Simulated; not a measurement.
System: BN, space group F-43m (No. 216).

Input file:
```
crystal:
  lattice:
    - [0.0, 1.8123386229, 1.8123386229]
    - [1.8123386229, 0.0, 1.8123386229]
    - [1.8123386229, 1.8123386229, 0.0]
  atoms:
    - { symbol: B, position: [0.0, 0.0, 0.0] }
    - { symbol: "N", position: [0.75, 0.75, 0.75] }
basis:
  ecutwfc: 420
kpoints:
  mp_grid: { grid: [12, 12, 12] }
hamiltonian:
  xc: pbe
scf:
  occupations: { method: fixed }
output:
  forces: true
  stress: true
  eigenvalues: true
  polarization: {}
elastic:
  mode: relaxed_ion
  stencil: two_point
```

Run as:
```bash
dft run input.yaml --threads 1 --pin off --max-ram 3072MiB --backend cpu --events-out ev --progress --plain --runs-dir out
```

How it was computed, with an electronic-structure code: proper piezoelectric stress tensor of an insulator from Berry phases at small strains, Voigt columns xx yy zz yz xz xy, Cartesian axes of the cell vectors; plane waves with PAW datasets, Γ-centred k mesh. Level: PBE, no spin polarisation.

- wave cutoff: 420 eV
- k mesh: 12×12×12
- occupations: fixed
- pressure: 0 GPa
- ions: relaxed
- strain amplitude: 0.002

Predict the piezoelectric tensor e in Voigt notation.

The largest components, equal in size at 0.890 C/m², are e14, e25 and e36. Three components exceed 1 % of the largest: e14 = 0.890, e25 = 0.890, e36 = 0.890 C/m².

```json
{"": "x", "xx": "0.000", "yy": "0.000", "zz": "0.000", "yz": "0.890", "xz": "0.000", "xy": "0.000"}
{"": "y", "xx": "0.000", "yy": "0.000", "zz": "0.000", "yz": "0.000", "xz": "0.890", "xy": "0.000"}
{"": "z", "xx": "0.000", "yy": "0.000", "zz": "0.000", "yz": "0.000", "xz": "0.000", "xy": "0.890"}
```

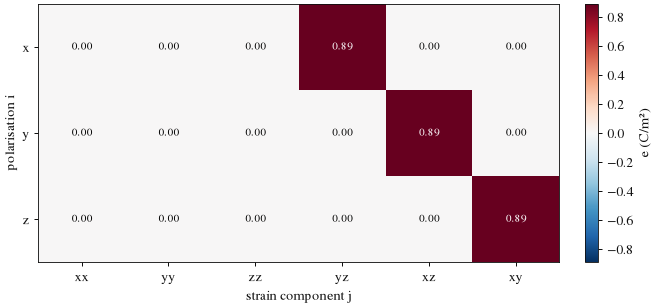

The PBE elastic-constant run behind this (2 atoms in its input) took 39 s of wall time on one thread of Arm Neoverse V1, with a peak memory of 0.32 GiB. The host was shared with other jobs. The program was a development build.
